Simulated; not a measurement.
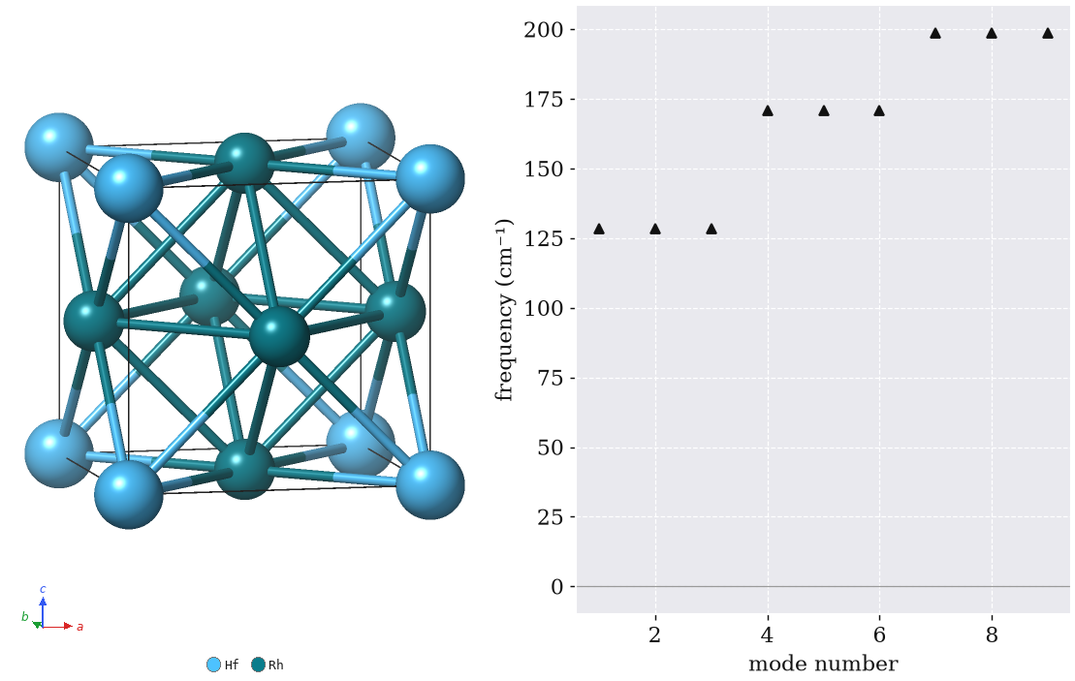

The picture above shows the zone-centre optical phonon frequencies (the three acoustic modes are left out) for HfRh₃, space group Pm-3m (No. 221). The conventional cell is drawn beside the plot.

The given structure:
```
CELL_PARAMETERS angstrom
3.92328 0.00000 0.00000
0.00000 3.92328 0.00000
0.00000 0.00000 3.92328
ATOMIC_POSITIONS crystal
Hf 0.00000 0.00000 0.00000
Rh 0.00000 0.50000 0.50000
Rh 0.50000 0.00000 0.50000
Rh 0.50000 0.50000 0.00000
```

Calculation: harmonic phonon frequencies at the zone centre with atoms at rest in the given cell, without the long-range term of polar modes, the three translations left out, imaginary frequencies are negative; plane waves with PAW datasets, Γ-centred k mesh. Level: PBEsol, no spin polarisation.

- wave cutoff: 420 eV
- k mesh: 12×12×12
- occupations: Fermi–Dirac
- smearing width: 0.15 eV
- volume relative to the relaxed cell: 1.02
- phonon method: linear response

Q: Are there unstable modes?

A: No frequency is imaginary, so the structure is stable to these displacements (zone-boundary modes weren't tested here).

Q: What is the highest frequency?

A: The highest mode lies at 198.7 cm⁻¹.

Note: metal sensitive to the k mesh.

The computed values:

```
frequency (cm⁻¹)
           128.4
           128.4
           128.4
           170.7
           170.7
           170.7
           198.7
           198.7
           198.7
```

Time and hardware: a run of the PBEsol phonon calculation behind this needed 16 min of wall time on one thread of Arm Neoverse V1, with a peak memory of 2.2 GiB. Launch command: `dft run input.yaml --threads 1 --pin off --max-ram 3072MiB --backend cpu --events-out ev --progress --plain --runs-dir out`. The host was shared with other jobs. The program was a development build.
